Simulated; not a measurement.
## Single-point calculation, with input and output: PtTe$_{2}$ (part 1 of 2)

- system: PtTe$_{2}$ (6 atoms in the cell)
- method: DFT PBEsol+U+J, scalar-relativistic, plane waves, PAW, U = 4 eV, J = 0.5 eV on Pt atom 3 d; U = 4 eV, J = 0.5 eV on Pt atom 6 d, spin-polarised

The structure derives from an entry of the Crystallography Open Database. It belongs to a series of runs on one base structure; here: natural orbitals of the symmetric run, filled by rank. Figures and captions count atoms from 1; the log counts them from 0 in places.

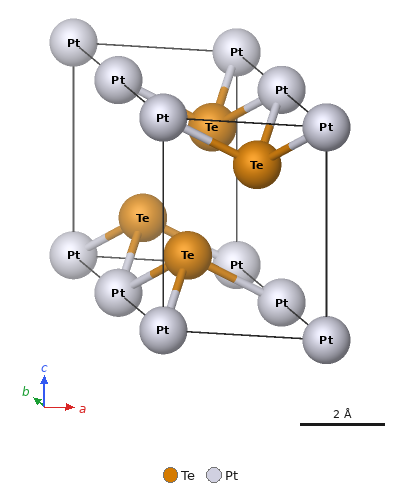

The structure as given in the input (ball-and-stick view of the cell of the calculation, seen slightly off an axis).

The input
```yaml
crystal:
  lattice:
    - [4.01799945, 0.0, 0.0]
    - [-4.01799946, 6.9593792, 0.0]
    - [0.0, 0.0, 5.21199933]
  atoms:
    - { symbol: Te, position: [0.3333333333, 0.3333333334, 0.25] }
    - { symbol: Te, position: [0.6666666667, 0.1666666666, 0.75] }
    - { symbol: Pt, position: [0.0, 0.0, 0.0], spin: 4.0 }
    - { symbol: Te, position: [0.3333333333, 0.8333333333, 0.25] }
    - { symbol: Te, position: [0.6666666667, 0.6666666666, 0.75] }
    - { symbol: Pt, position: [0.0, 0.5, 0.0], spin: -4.0 }
basis:
  ecutwfc: 420
  ecutrho_ratio: 4
kpoints:
  mp_grid: { grid: [6, 6, 4] }
hamiltonian:
  xc: pbesol
  hubbard:
    sites:
      - { site: 2, l: d, u: 4.0, j: 0.5, starting_ns: [{ spin: up, occupation_matrix: s2up }, { spin: down, occupation_matrix: s2down }] }
      - { site: 5, l: d, u: 4.0, j: 0.5, starting_ns: [{ spin: up, occupation_matrix: s5up }, { spin: down, occupation_matrix: s5down }] }
    occupation_matrices:
      s2up:
        matrix:
          - [0.97, 0.0, 0.0, 0.0, 0.0]
          - [0.0, 0.97, 0.0, 0.0, 0.0]
          - [0.0, 0.0, 0.97, 0.0, 0.0]
          - [0.0, 0.0, 0.0, 0.97, 0.0]
          - [0.0, 0.0, 0.0, 0.0, 0.97]
      s2down:
        matrix:
          - [0.02, 0.0, 0.0, 0.0, 0.0]
          - [0.0, 0.39682, 0.0, 0.0, -0.46474]
          - [0.0, 0.0, 0.02, 0.0, 0.0]
          - [0.0, 0.0, 0.0, 0.02, 0.0]
          - [0.0, -0.46474, 0.0, 0.0, 0.59318]
      s5up:
        matrix:
          - [0.02, 0.0, 0.0, 0.0, 0.0]
          - [0.0, 0.39682, 0.0, 0.0, -0.46474]
          - [0.0, 0.0, 0.02, 0.0, 0.0]
          - [0.0, 0.0, 0.0, 0.02, 0.0]
          - [0.0, -0.46474, 0.0, 0.0, 0.59318]
      s5down:
        matrix:
          - [0.97, 0.0, 0.0, 0.0, 0.0]
          - [0.0, 0.97, 0.0, 0.0, 0.0]
          - [0.0, 0.0, 0.97, 0.0, 0.0]
          - [0.0, 0.0, 0.0, 0.97, 0.0]
          - [0.0, 0.0, 0.0, 0.0, 0.97]
    ns_hold: { iters: 10 }
scf:
  occupations: { method: gaussian, width: 0.05 }
  lower_state_search: "off"
  max_iter: 150
output:
  forces: true
  stress: true
  eigenvalues: true
  populations: true
  hubbard: { sites: [{ site: 2, l: d }, { site: 5, l: d }] }
  write_density: true
  write_potential: true
  elf: true
  volumetric_format: npy
magnetization:
  spin_polarized: true
```

Hardware: 4 threads of Arm Neoverse V1, 24 GiB of memory available, shared host.

Run as:
```bash
dft run input.yaml --threads 4 --pin off --max-ram 6144MiB --backend cpu --events-out ev --progress --plain --runs-dir out
```

The program's output
```
Te: projections on atomic orbitals take those of the free atom [Kr] 4d10 5s2 5p4, of charge +0.00 (hamiltonian.pseudopotentials.projection_atoms); the dataset's partial waves leave at most 7.8e-6 of an orbital's norm unspanned inside its sphere
Pt: projections on atomic orbitals take those of the free atom [Kr 4d10 4f14] 5s2 5p6 5d9 6s1, of charge +0.00 (hamiltonian.pseudopotentials.projection_atoms); the dataset's partial waves leave at most 9.1e-5 of an orbital's norm unspanned inside its sphere
Engine: dft, aarch64-unknown-linux-gnu
Pseudopotentials: kind: paw
Pseudopotential: Te, paw, valence charge 16, recommended cutoff 420 eV (normal), Te.paw
Pseudopotential: Pt, paw, valence charge 18, recommended cutoff 420 eV (normal), Pt.paw
Functional definition: PBEsol
  exchange = pbesol_x
  correlation = pbesol_c
Crystal: 6 atoms, lattice volume = 145.742 Å³
Basis set: ecut = 420 eV, 2831 PW (Γ), exchange–correlation on 54×108×72 points (8 copies of the dense FFT grid, shifted against one another)
Bands: 65, of which v1, the nominal top of the filled ones, is band 50 counted from 1 (49 counted from 0)
Symmetry: 4 space group operations
Space group: P2/m (ITA 10), of the structure as read, at distance tolerance 5.3e-5 Å
Magnetic group: BNS 10.49 (UNI 56), of the structure as read, at distance tolerance 5.3e-5 Å
k-points: 56 of 144
Non-local potential: Te, projectors of the file, l = 0: 2, l = 1: 2, l = 2: 2, l = 3: 2
Non-local potential: Pt, projectors of the file, l = 0: 3, l = 1: 2, l = 2: 2, l = 3: 1
PAW form: soft (Blöchl's): semilocal exchange-correlation on the pseudo side does not see the compensation charge
PAW frozen core: Te, regenerated for the run's functional, and the local potential with it (the file was generated under x = pbe(κ = 0.804, μ = 0.2195149727645171), c = pbe(β = 0.06672455060314922))
PAW frozen core: Pt, regenerated for the run's functional, and the local potential with it (the file was generated under x = pbe(κ = 0.804, μ = 0.2195149727645171), c = pbe(β = 0.06672455060314922))
PAW one-centre angular grid: Te, 590 points (default); XC on 64 Gauss nodes
PAW one-centre angular grid: Pt, 590 points (default); XC on 64 Gauss nodes
Initial density: superposition of atomic densities (chi_scale 0.1, normalization cell)
Starting moments: Σ|m| = 8 μB on 2 of 6 sites
Starting magnetic order: antiferromagnet; a translation exchanges its spin sublattices: spin-degenerate at every k-point
Initial wavefunctions: pseudopotential atomic-orbital guess
Functional: x = pbesol(κ = 0.804, μ = 0.12345679012345678), c = pbesol(β = 0.046)
WARN: the translation (0, 0.5, 0) carries every atom to within crystal.symmetry.tolerance of an atom of its element with the starting moment reversed, but both spin channels are solved: site 0 translated lies 7.07e-11 (fractional; 3.48e-10 Å) from site 3 (counted from 0 in this solve's list of atoms, which can differ from the deck's where the deck declares a space group, asks for a supercell or sets defects), and one channel is solved only where every such distance is under 5.68e-14 (fractional). A two-channel solve makes about twice the Hamiltonian applications of a one-channel solve. Where the deck types every atom, coordinates typed digit for digit as the partner's plus the translation, between 0 and 1 (0.2553 and 0.7553), lie under that distance; relaxed ones, or ones converted from Cartesian, may not. crystal.symmetry.spin_inversion_symmetry: false solves both channels without this notice (see the input reference for what else it changes)
SCF iter   1: F=—  HF=-52362.336681 eV  |F-HF|=—  |Δ(HF+E_count)|=         —  Δρ=8.94e-2 (↑8.94e-2 ↓8.94e-2)  dr2=8.12e0  dr2_m=9.14e0  M=0.000 μB ∫|m|=3.147 μB  β_m=0.30  ethr=3.10e-3  ⟨swp⟩=6.3  Hψ=28656  notcnv=0  defer=364
preconditioner: auto → Kerker (q_TF=auto, 2.562 Å⁻¹)  [metal: Δε(μ)=0.034 eV  Ē_g=10.727 eV  σ=0.050 eV  W_gap=0.36  n_scr=38 (ndim 8)  ℏωp=20.4 eV  f_vac=0.006  D(μ)=2.13/eV (n_scr^D=10)]
spin=Collinear: Kerker preconditioning applied to the charge; magnetization (m = ρ↑ − ρ↓) channel mixes plain (no charge-response kernel on spin).
SCF iter   2: F=—  HF=-52362.224595 eV  |F-HF|=—  |Δ(HF+E_count)|=   1.12e-1  Δρ=6.69e-2 (↑6.69e-2 ↓6.69e-2)  dr2=1.39e0  dr2_m=5.55e0  M=-0.000 μB ∫|m|=2.539 μB  β_m=0.30  ethr=3.10e-3  ⟨swp⟩=2.3  Hψ=9937  notcnv=0  defer=930
SCF iter   3: F=—  HF=-52362.672907 eV  |F-HF|=—  |Δ(HF+E_count)|=   4.48e-1  Δρ=4.97e-2 (↑4.97e-2 ↓4.97e-2)  dr2=1.84e-1  dr2_m=3.23e0  M=-0.000 μB ∫|m|=2.153 μB  β_m=0.30  ethr=1.39e-3  ⟨swp⟩=2.0  Hψ=9196  notcnv=0  defer=948
SCF iter   4: F=—  HF=-52363.058908 eV  |F-HF|=—  |Δ(HF+E_count)|=   3.86e-1  Δρ=3.58e-2 (↑3.58e-2 ↓3.58e-2)  dr2=3.22e-2  dr2_m=1.70e0  M=-0.000 μB ∫|m|=2.041 μB  β_m=0.30  ethr=1.84e-4  ⟨swp⟩=2.1  Hψ=9468  notcnv=0  defer=1008
SCF iter   5: F=—  HF=-52363.266067 eV  |F-HF|=—  |Δ(HF+E_count)|=   2.07e-1  Δρ=2.61e-2 (↑2.61e-2 ↓2.61e-2)  dr2=1.12e-2  dr2_m=9.08e-1  M=-0.000 μB ∫|m|=1.957 μB  β_m=0.30  ethr=3.22e-5  ⟨swp⟩=2.0  Hψ=8946  notcnv=0  defer=1008
SCF iter   6: F=—  HF=-52363.380883 eV  |F-HF|=—  |Δ(HF+E_count)|=   1.15e-1  Δρ=1.88e-2 (↑1.88e-2 ↓1.88e-2)  dr2=1.13e-2  dr2_m=4.72e-1  M=-0.000 μB ∫|m|=1.921 μB  β_m=0.30  ethr=1.12e-5  ⟨swp⟩=2.0  Hψ=12420  notcnv=0  defer=1008
SCF iter   7: F=—  HF=-52363.438166 eV  |F-HF|=—  |Δ(HF+E_count)|=   5.73e-2  Δρ=1.40e-2 (↑1.40e-2 ↓1.40e-2)  dr2=1.30e-3  dr2_m=2.63e-1  M=-0.000 μB ∫|m|=1.843 μB  β_m=0.30  ethr=1.12e-5  ⟨swp⟩=2.0  Hψ=10032  notcnv=0  defer=1006
Mixer restart at iter 7: flushing history
spin-set hold released at iteration 7 (site moments contracting): the magnetisation degrees of freedom join the quasi-Newton model from the next iteration; the mixer history was flushed
SCF iter   8: F=—  HF=-52363.471473 eV  |F-HF|=—  |Δ(HF+E_count)|=   3.33e-2  Δρ=1.03e-2 (↑1.03e-2 ↓1.03e-2)  dr2=1.52e-3  dr2_m=1.42e-1  M=-0.000 μB ∫|m|=1.801 μB  β_m=0.65  ethr=1.30e-6  ⟨swp⟩=2.0  Hψ=8634  notcnv=0  defer=1006
SCF iter   9: F=—  HF=-52363.511111 eV  |F-HF|=—  |Δ(HF+E_count)|=   3.96e-2  Δρ=3.08e-4 (↑3.08e-4 ↓3.08e-4)  dr2=2.51e-4  dr2_m=7.02e-5  M=0.000 μB ∫|m|=1.683 μB  β_m=0.73  ethr=1.30e-6  ⟨swp⟩=3.0  Hψ=13706  notcnv=0  defer=1006
SCF iter  10: F=—  HF=-52363.511135 eV  |F-HF|=—  |Δ(HF+E_count)|=   2.39e-5  Δρ=1.25e-4 (↑1.25e-4 ↓1.25e-4)  dr2=1.15e-4  dr2_m=1.27e-5  M=-0.000 μB ∫|m|=1.677 μB  β_m=0.85  ethr=2.51e-7  ⟨swp⟩=2.0  Hψ=12244  notcnv=0  defer=1000
SCF iter  11: F=—  HF=-52363.511137 eV  |F-HF|=—  |Δ(HF+E_count)|=   1.49e-6  Δρ=4.54e-5 (↑4.54e-5 ↓4.54e-5)  dr2=1.77e-5  dr2_m=1.94e-7  M=0.000 μB ∫|m|=1.676 μB  β_m=0.85  ethr=1.15e-7  ⟨swp⟩=2.0  Hψ=8146  notcnv=0  defer=1000
Mixer restart at iter 11: flushing history
SCF iter  12: F=—  HF=-52363.521983 eV  |F-HF|=—  |Δ(HF+E_count)|=         —  Δρ=4.92e-5 (↑4.92e-5 ↓4.92e-5)  dr2=2.20e-5  dr2_m=3.89e-7  M=0.000 μB ∫|m|=1.675 μB  β_m=0.85  ethr=1.77e-8  ⟨swp⟩=1.0  Hψ=6316  notcnv=0  defer=1000
SCF iter  13: F=—  HF=-52372.718058 eV  |F-HF|=—  |Δ(HF+E_count)|=    9.20e0  Δρ=1.45e-2 (↑1.45e-2 ↓1.45e-2)  dr2=9.60e-1  dr2_m=1.66e-1  M=-0.000 μB ∫|m|=0.720 μB  β_m=0.28  ethr=1.77e-8  ⟨swp⟩=6.0  Hψ=20241  notcnv=0  defer=1000
SCF iter  14: F=—  HF=-52372.896688 eV  |F-HF|=—  |Δ(HF+E_count)|=   1.79e-1  Δρ=1.07e-2 (↑1.07e-2 ↓1.07e-2)  dr2=3.82e-1  dr2_m=1.12e-1  M=-0.000 μB ∫|m|=0.600 μB  β_m=0.45  ethr=1.77e-8  ⟨swp⟩=5.0  Hψ=23895  notcnv=0  defer=1060
SCF iter  15: F=—  HF=-52373.050752 eV  |F-HF|=—  |Δ(HF+E_count)|=   1.54e-1  Δρ=4.73e-3 (↑4.73e-3 ↓4.73e-3)  dr2=3.15e-2  dr2_m=2.67e-2  M=-0.000 μB ∫|m|=0.381 μB  β_m=0.96  ethr=1.77e-8  ⟨swp⟩=5.0  Hψ=22711  notcnv=0  defer=1060
SCF iter  16: F=—  HF=-52373.213364 eV  |F-HF|=—  |Δ(HF+E_count)|=   1.63e-1  Δρ=5.86e-4 (↑5.86e-4 ↓5.86e-4)  dr2=2.64e-3  dr2_m=6.31e-5  M=0.000 μB ∫|m|=0.009 μB  β_m=0.98  ethr=1.77e-8  ⟨swp⟩=4.3  Hψ=22707  notcnv=0  defer=1078
SCF iter  17: F=—  HF=-52373.213038 eV  |F-HF|=—  |Δ(HF+E_count)|=   3.27e-4  Δρ=1.05e-4 (↑1.05e-4 ↓1.05e-4)  dr2=6.98e-5  dr2_m=5.09e-6  M=0.000 μB ∫|m|=0.003 μB  β_m=0.99  ethr=1.77e-8  ⟨swp⟩=3.4  Hψ=14678  notcnv=0  defer=1078
SCF iter  18: F=—  HF=-52373.213037 eV  |F-HF|=—  |Δ(HF+E_count)|=   1.24e-6  Δρ=3.45e-5 (↑3.45e-5 ↓3.45e-5)  dr2=1.36e-5  dr2_m=2.68e-7  M=0.000 μB ∫|m|=0.001 μB  β_m=0.99  ethr=1.77e-8  ⟨swp⟩=2.0  Hψ=11802  notcnv=0  defer=1078
SCF iter  19: F=—  HF=-52373.213035 eV  |F-HF|=—  |Δ(HF+E_count)|=   1.54e-6  Δρ=1.21e-5 (↑1.21e-5 ↓1.21e-5)  dr2=2.76e-6  dr2_m=5.34e-9  M=-0.000 μB ∫|m|=0.000 μB  β_m=0.99  ethr=1.36e-8  ⟨swp⟩=2.0  Hψ=10898  notcnv=0  defer=1078
SCF iter  20: F=—  HF=-52373.213035 eV  |F-HF|=—  |Δ(HF+E_count)|=   2.37e-7  Δρ=4.16e-6 (↑4.16e-6 ↓4.16e-6)  dr2=2.33e-7  dr2_m=8.31e-9  M=0.000 μB ∫|m|=0.000 μB  β_m=1.00  ethr=2.76e-9  ⟨swp⟩=2.0  Hψ=8218  notcnv=0  defer=1078
iter 21 did not close the SCF: its close was put off for a magnetic moment that had not settled (scf_convergence_deferred on its scf_iter line)
SCF iter  21: F=-52373.213035 eV  HF=-52373.213035 eV  |F-HF|=1.31e-10  |Δ(HF+E_count)|=   1.78e-9  Δρ=1.01e-6 (↑1.01e-6 ↓1.01e-6)  dr2=1.13e-8  dr2_m=1.44e-10  M=0.000 μB ∫|m|=0.000 μB  β_m=1.00  ethr=1.00e-10  ⟨swp⟩=16.5  Hψ=53473  notcnv=0
SCF iter  22: F=-52373.213035 eV  HF=-52373.213035 eV  |F-HF|=1.46e-11  |Δ(HF+E_count)|=   1.63e-9  Δρ=4.12e-7 (↑4.12e-7 ↓4.12e-7)  dr2=1.82e-9  dr2_m=2.75e-11  M=0.000 μB ∫|m|=0.000 μB  ethr=1.13e-11  ⟨swp⟩=5.6  Hψ=34300  notcnv=0
WARN: the starting moments were not kept: the SCF closed with an absolute magnetisation of 9.5e-6 μB, where they sum to 8 μB in size (2 sites). That is at most 0.1 of that sum. Measured as dr2_m measures the in/out step, that magnetisation stands 9.8e-12 eV from none, at or under the dr2_threshold of 1.0e-7 eV: it is no larger than a step whose dr2_m would equal this threshold. The system may hold no moment; this SCF shows only that its start led to no more than that. To try another start: raise the starting moments (crystal.atoms[].spin, magnetization.per_species, magnetization.initial_magnetization, or on a non-collinear deck that types none of these the spinor_matrix: blocks that start its atoms; where the total moment is fixed, keep their sum and leave initial_magnetization as it is; typed ones take the place of any that the run laid by itself, positive ones on a crystal's lanthanoids without a Hubbard term where scf.initial_density.shell_occupations: [] is typed) or, if the notice of its spin-set hold's release reads "site moments contracting" or "site moments show no strong build", lengthen the hold (scf.mixing.spin_hold: { on: { confirm: 4 } }). Each may lead to a state that holds a moment. A second SCF, from the converged charge density, with the starting moments and any scf.initial_density.shell_occupations laid on it anew, would have followed, and was not run: the deck does not ask for one (magnetization.retry_lost_moments is false, the default). To let it run, set magnetization.retry_lost_moments: true and run the deck again, where that key's refused combinations let it; where memory then withholds it, that run's warning says so.
WARN: hamiltonian.hubbard: on 2 of 4 specified blocks the occupation matrix of this SCF's result fails the test of the specified filling. At site 2 ↓ (sites count from 0 in the list of atoms of the cell that this SCF solves) the least filled combination of the orbitals specified full has occupation 0.977, and the fullest combination of the orbitals specified empty has occupation 0.977; the filling counts as kept where the first is at least 0.75 and exceeds the second by more than 0.25. The same holds at site 5 ↑. The state of this SCF's result may not hold the specified filling, though these bounds can also misjudge a state that does. This warning does not say which state is lower in energy, or whether the specified filling is a self-consistent state at all; see hamiltonian.hubbard.sites[].starting_ns, Limitations, and scf.initial_density.shell_occupations in the input reference
SCF 1 converged in 22 iterations: F = -52373.213035 eV  dr2 = 1.82e-9
  greatest PAW one-centre occupation: 1.000 electrons in one spin orbital (limit 2), on the Pt atom at site 2 (counted from 0), in its partial waves of l = 0
```

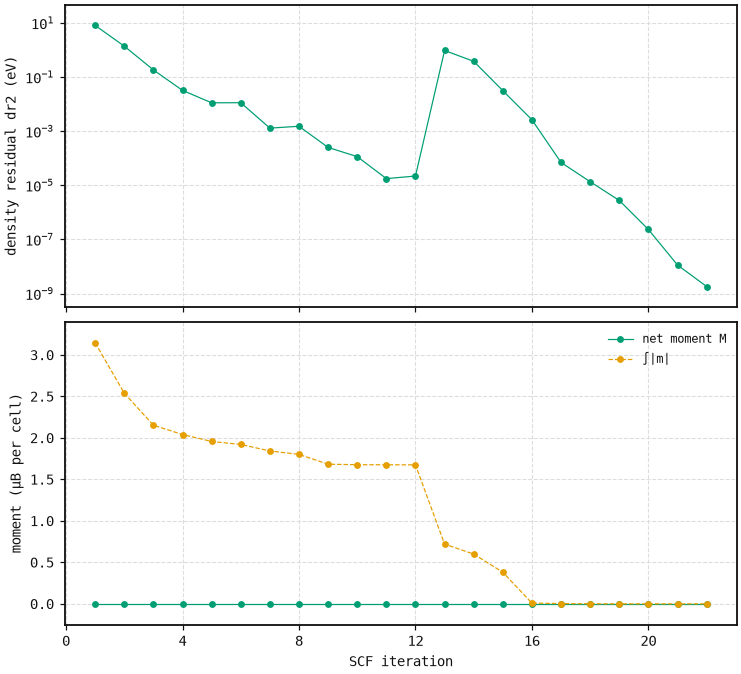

Convergence of the self-consistent field: density residual dr2 and magnetic moment against the SCF iteration. The residual comes down, with one marked jump up, by a factor of about 4 × 10⁴, at step 13. The net moment stays at 0.0 μB per cell, and ∫|m| falls to zero.

Run time: the run behind this (6 atoms in its input) took 47 s of wall time on 4 threads of Arm Neoverse V1. The machine was shared, so the time is rough. The program was a development build.
